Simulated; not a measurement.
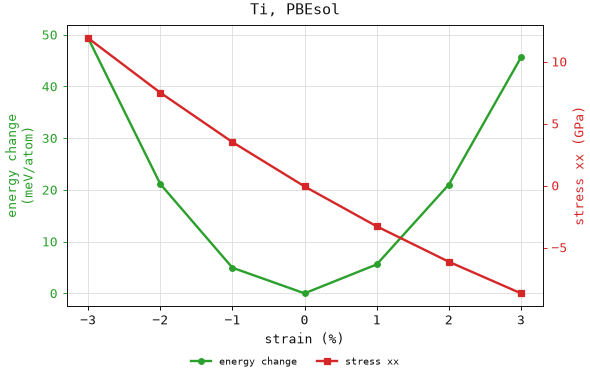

Energy change and stress xx against strain for Ti, space group Im-3m (No. 229).

The stress yy equals the stress xx; the stress zz equals the stress xx.

The energy rises on both sides of the starting structure, which is therefore the lowest of these points. The energy change is 49.34 meV/atom at strain −3 % and 45.61 meV/atom at 3 %; the lowest computed point is at strain 0 % (0.00 meV/atom), in a single well. The stress xx falls from 11.90 GPa at strain −3 % to −8.70 GPa at 3 %, and changes sign near 0 %. The solid is metallic at every point.

How it was computed, with an electronic-structure code: energy, stress and cell of a relaxed crystal along a series of strains, atoms and what the cell freedom names relaxed within the symmetry; stress is positive in compression; plane waves with PAW datasets, Γ-centred k mesh; energies extrapolated to zero smearing. Level: PBEsol, no spin polarisation.

wave cutoff 420 eV; k mesh 16×16×16; occupations Gaussian; smearing width 0.1 eV; strain kind isotropic; cell freedom cell held, all vectors scaled.

Cell as given: a = 3.210 Å, b = 3.210 Å, c = 3.210 Å, α = 90.00°, β = 90.00°, γ = 90.00°; 2 atoms.

One of the inputs:
```
crystal:
  lattice:
    - [3.2102321257, 0.0, 0.0]
    - [0.0, 3.2102321257, 0.0]
    - [0.0, 0.0, 3.2102321257]
  atoms:
    - { symbol: Ti, position: [0.0, 0.0, 0.0] }
    - { symbol: Ti, position: [0.5, 0.5, 0.5] }
basis:
  ecutwfc: 420
kpoints:
  mp_grid: { grid: [16, 16, 16] }
hamiltonian:
  xc: pbesol
scf:
  occupations: { method: gaussian, width: 0.1 }
output:
  forces: true
  stress: true
  eigenvalues: true
```

Run as:
```bash
dft run input.yaml --threads 1 --pin off --max-ram 2560MiB --backend cpu --events-out ev --progress --plain --runs-dir out
```

Cost: 7 timed runs behind this (PBEsol single point; inputs of 2 atoms) took 2.3 to 4.5 s of wall time each (median 3.3 s), on one thread of Arm Neoverse V2 or Intel Xeon Platinum 8488C (Sapphire Rapids). The hosts were shared, so the times are rough. The program was a development build.
